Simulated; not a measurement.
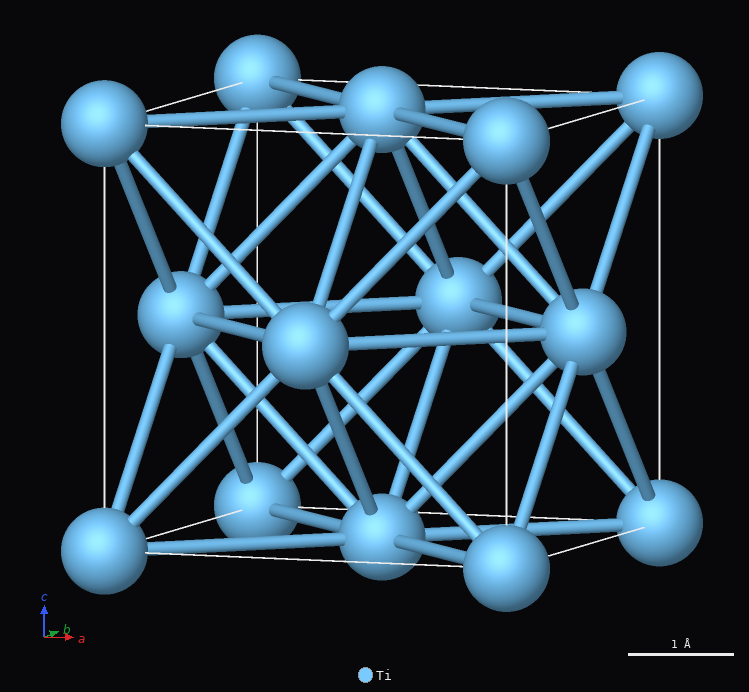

This ball-and-stick model is shown slightly off an axis. Lines trace the edges of the conventional unit cell.

Ti, face-centred cubic (Cu type), space group Fm-3m (No. 225), a = 4.112 Å, b = 4.112 Å, c = 4.112 Å, α = 90.00°, β = 90.00°, γ = 90.00°. Origin of the cell: a structure as deposited in the Crystallography Open Database. Earlier steps of the study may have refined or changed the cell and positions. It was run through an electronic-structure code as a DFT input.

This one geometry was computed with an electronic-structure code (DFT, plane waves, PAW) at three levels of theory: LDA, r2SCAN and PBE.

**Which level gives the highest pressure at this volume, and what does that say about its equilibrium volume?**

Highest: r2SCAN (-0.1 GPa) and PBE (0.0 GPa), which points to the largest equilibrium volume. Lowest, with the smallest volume: LDA (-8.7 GPa). Levels within 0.5 GPa of each other can't be told apart.

**How does the band gap change with the level of theory?**

All levels give a metal.

**Collect the results in a table.**

| level | cutoff (eV) | k-mesh of the run's cell | gap (eV) | pressure (GPa) |
| --- | --- | --- | --- | --- |
| LDA | 420 | 18×18×18 | metal | -8.7 |
| r2SCAN | 500 | 18×18×18 | metal | -0.1 |
| PBE | 420 | 18×18×18 | metal | 0.0 |

Gaps are taken on the k-mesh or band path of each run.

Wall-clock times: PBE single point, 7 s; LDA single point, 11 s; r2SCAN single point, 16 s. They ran on one thread of Intel Xeon Platinum 8488C (Sapphire Rapids). Launch command: `dft run input.yaml --threads 1 --pin off --max-ram 2560MiB --backend cpu --events-out ev --progress --plain --runs-dir out`. This isn't a like-for-like benchmark. The hosts were shared, so the times are rough. The program was a development build.
